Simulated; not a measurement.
Input structure:

```
W Se
1.0
     3.37741    0.00000    0.00000
    -1.68871    2.92492    0.00000
     0.00000    0.00000   13.17661
W Se
2 4
Direct
  0.66667 0.33333 0.25000
  0.33333 0.66667 0.75000
  0.33333 0.66667 0.37553
  0.66667 0.33333 0.87553
  0.33333 0.66667 0.12447
  0.66667 0.33333 0.62447
```

What crystal do these data define?

This is WSe$_{2}$. It is primitive hexagonal, space group P6_3/mmc (No. 194). The arrangement is known as 2H molybdenite (MoS₂) type. Cell content 2 W, 4 Se; Z = 2. The polyhedra are WSe6 trigonal prisms; they share edges. The neighbours of W are six Se in a trigonal prismatic arrangement at 2.56 Å. Each Se has three W in a trigonal pyramidal arrangement at 2.56 Å. Some metal-metal contacts may not be counted. The contacts within bonding distance build WSe2 layers parallel to (001).

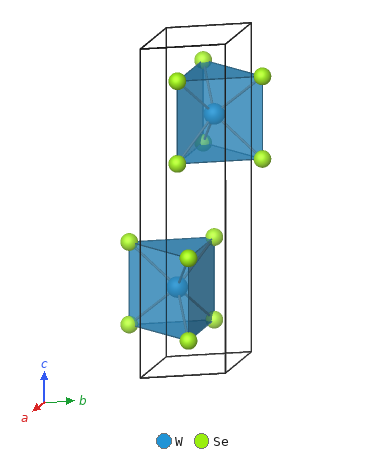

A polyhedral rendering, viewed slightly off an axis. Atoms at the boundary of the conventional unit cell (the box) are drawn once for each face, edge or corner they touch. Some atoms of the next cells are drawn as well.

The structure was taken from a structure listed in the Materials Project. Later steps of the study changed the cell or its atoms. An electronic-structure calculation with the program was run on it.

At this level of theory the cell isn't at rest (stretched, at -5 GPa), so its distances can differ from those at equilibrium, the more so the softer the solid.

Timing: the run behind this (6 atoms in its input, 2 SCF iterations) took 30 s of wall time on one thread of Arm Neoverse V1, with a peak memory of 0.48 GiB. The command was `dft run input.yaml --threads 1 --pin off --max-ram 2560MiB --backend cpu --events-out ev --progress --plain --runs-dir out`. The host was shared, and the program was a development build.
